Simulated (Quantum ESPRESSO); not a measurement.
**Energy of Ir along an even scaling of the cell**

System: Ir (P6₃/mmc, 2 atoms in the cell).
Method: Kohn-Sham DFT of a periodic cell, r2SCAN, SG15 PBE 1.2, no spin polarisation (Quantum ESPRESSO 7.5).

The 7 runs differ only in the geometry, by an even scaling of the cell at fixed fractional positions. The structure derives from a Materials Project entry.

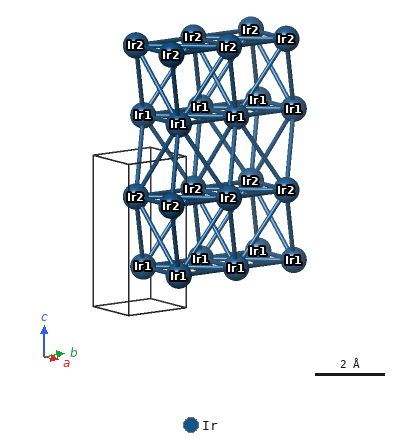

Figure 1. The structure of run 4 (ball-and-stick view of the cell of the calculation, repeated 2 × 3 × 2, seen slightly off an axis; atoms are numbered from 1 in the order of the input). An atom can appear more than once, as a periodic image.

**Input of run 4**
```
&CONTROL
  calculation = 'scf'
  prefix = 'pwscf'
  outdir = './tmp'
  pseudo_dir = './pseudo'
  tprnfor = .true.
  tstress = .true.
  disk_io = 'nowf'
/
&SYSTEM
  ibrav = 0
  nat = 2
  ntyp = 1
  ecutwfc = 68
  nbnd = 25
  input_dft = 'r2scan'
  occupations = 'smearing'
  smearing = 'fd'
  degauss = 0.00367493
  nosym = .true.
  nr1 = 36
  nr2 = 36
  nr3 = 48
/
&ELECTRONS
  conv_thr = 1d-08
  electron_maxstep = 120
  mixing_beta = 0.5
/
ATOMIC_SPECIES
Ir   192.2170 Ir_ONCV_PBE-1.2.upf
CELL_PARAMETERS angstrom
   2.7513778946    0.0000000000    0.0000000000
  -1.3756889473    2.3827631521    0.0000000000
   0.0000000000    0.0000000000    4.4622900000
ATOMIC_POSITIONS crystal
Ir     0.3333333333    0.6666666667    0.2500000000
Ir     0.6666666667    0.3333333333    0.7500000000
K_POINTS automatic
7 7 4 0 0 0
```

Command:
```bash
OMP_NUM_THREADS=1 mpirun -n 2 pw.x -nk 2 -in pw.in > pw.out
```

Run 6 differs from it as follows:
```diff
-   2.7513778946    0.0000000000    0.0000000000
-  -1.3756889473    2.3827631521    0.0000000000
-   0.0000000000    0.0000000000    4.4622900000
+   2.7875843874    0.0000000000    0.0000000000
+  -1.3937921937    2.4141188946    0.0000000000
+   0.0000000000    0.0000000000    4.5210110761
```

**Results, with one run withheld**

| run | volume per atom (Å³) | free energy per atom, from the lowest run given (meV) | pressure (GPa) |
| --- | --- | --- | --- |
| 1 | 13.749 | 16.62 | 13.35 |
| 2 | 14.042 | 0.59 | 4.37 |
| 3 | 14.335 | 0.00 | −3.57 |
| 4 | 14.627 | 13.04 | −10.59 |
| 5 | 14.920 | 38.11 | −16.76 |
| 6 | 15.212 | ? | ? |
| 7 | 15.505 | 118.78 | −27.00 |

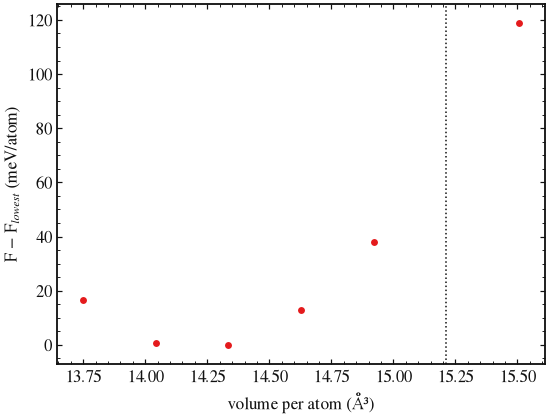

Figure 2. Free energy per atom of the runs given; the dotted line marks run 6.

Fit the runs given and predict run 6.

A cubic polynomial in V^(−2/3) (the Birch–Murnaghan form), fitted to the 6 runs given, misses them by at most 0.01 meV per atom. With x = V^(−2/3) − 0.16809 Å⁻², it reads F = 6.3224 − 6369.7 x + 1.2828e+06 x² + 4.0154e+06 x³ (meV per atom). At run 6 it gives 73.70 meV per atom, and the run itself gives 73.78. The slope of the fit gives a pressure −dF/dV of −22.19 GPa there, and the run prints −22.21 GPa. The fit has its minimum at 14.199 Å³ per atom, where V d²F/dV² gives 383 GPa. Cell shape and fractional positions are held, so this is the stiffness under even scaling; the relaxed bulk modulus wasn't computed.

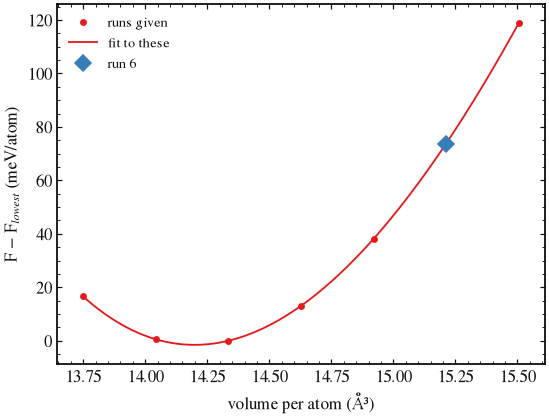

Figure 3. The fit and the withheld run.

**Some lines of the output (run 6)**
```
[...]
     total energy              =    -424.85595461 Ry
     total energy              =    -424.92472176 Ry
     total energy              =    -424.92650333 Ry
     total energy              =    -424.92659042 Ry
     total energy              =    -424.92658019 Ry
     total energy              =    -424.92660255 Ry
     total energy              =    -424.92660292 Ry
     total energy              =    -424.92660297 Ry
     total energy              =    -424.92660298 Ry
     the Fermi energy is    23.5869 ev
!    total energy              =    -424.92660298 Ry
     The total energy is F=E-TS. E is the sum of the following terms:
     Computing stress (Cartesian axis) and pressure
          total   stress  (Ry/bohr**3)                   (kbar)     P=     -222.13
```

Notes: Further notes kept with the run: potentials made for another functional. Notes on the run: SCF correction compared to forces is large. Points of doubt noted for this run: coarse mesh; potentials made for another functional. Spin–orbit coupling is left out, which matters for Ir.

Timing: 7 timed runs behind this (r2SCAN single point; inputs of 2 atoms) took 1.9 to 2.2 min of wall time each (median 1.9 min), on 2 MPI ranks of Arm Neoverse V2. The hosts were shared, so the times are rough.
